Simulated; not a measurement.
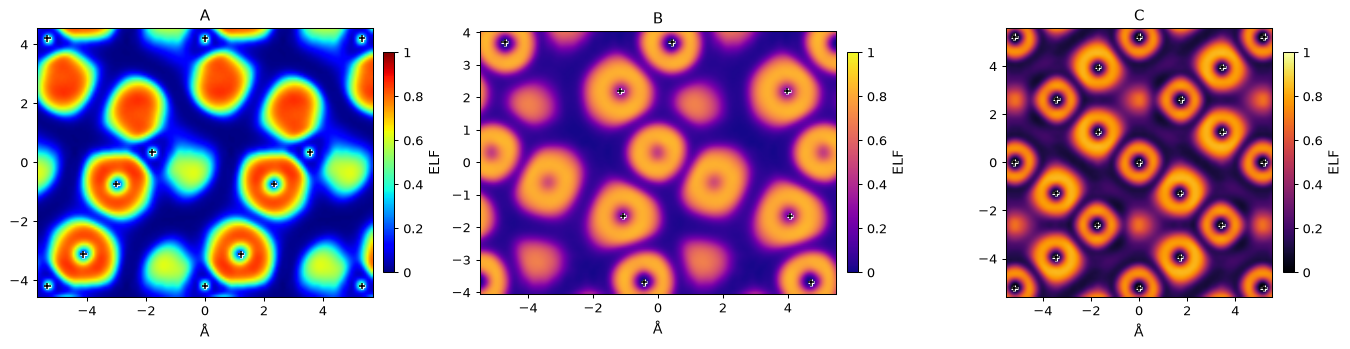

The electron localisation function of 3 systems, each on a plane through atoms (crosses mark nuclei in the plane).

Method: DFT, PBE, plane-wave PAW, default files, scalar-relativistic, frozen cores.

System 1: Ta₅N₆, the (010) plane of the conventional cell. Space group P6₃/mcm; computed pressure about 4 GPa in this cell.

```
Ta N
1.0
     5.17600    0.00000    0.00000
    -2.58800    4.48255    0.00000
     0.00000    0.00000   10.45653
Ta N
10 12
Direct
  0.33333 0.66667 0.00000
  0.66667 0.33333 0.50000
  0.66667 0.33333 0.00000
  0.33333 0.66667 0.50000
  0.32482 0.00000 0.25000
  0.32482 0.32482 0.75000
  0.00000 0.32482 0.25000
  0.67518 0.00000 0.75000
  0.67518 0.67518 0.25000
  0.00000 0.67518 0.75000
  0.33872 0.00000 0.62186
  0.33872 0.33872 0.12186
  0.00000 0.33872 0.62186
  0.66128 0.00000 0.12186
  0.66128 0.66128 0.62186
  0.00000 0.66128 0.12186
  0.00000 0.66128 0.37814
  0.66128 0.66128 0.87814
  0.66128 0.00000 0.37814
  0.00000 0.33872 0.87814
  0.33872 0.33872 0.37814
  0.33872 0.00000 0.87814
```

System 2: SiO₂, the (110) plane of the conventional cell. Space group P3₂21; computed pressure about 4 GPa in this cell.

System 3: ZrO₂, the (011) plane of the conventional cell. Space group P2₁/c; computed pressure about 5 GPa in this cell.

Q: Which map belongs to which system?

A: Panel A is system 2, SiO₂: the plane holds Si and O. Si–O (1.63 Å): the ELF peaks at about 0.85 between the atoms; a polar covalent bond. Panel B is system 3, ZrO₂: the plane holds Zr and O. Zr–O (2.15 Å): the ELF peaks at about 0.85 in the valence shell of O, 0.6 Å from its nucleus, and drops to about 0.20 between the two atoms (no shared electron pair shows on this line). Panel C is system 1, Ta₅N₆: the plane holds Ta and N. Ta–N (2.13 Å): the ELF peaks at about 0.80 in the valence shell of N, 0.6 Å from its nucleus, and is about 0.20 at the midpoint (no localised pair shows between them).

Cost: 3 timed runs behind this (inputs of 9 to 22 atoms) took 5.7 to 14 s of wall time each, on 4 threads of AMD EPYC 9R45 (Zen 5). Launch command: `dft run input.yaml --threads 4 --pin off --max-ram 8192MiB --backend cpu --events-out ev --progress --plain --runs-dir out`. The hosts were shared, so the times are rough. The program was a development build.
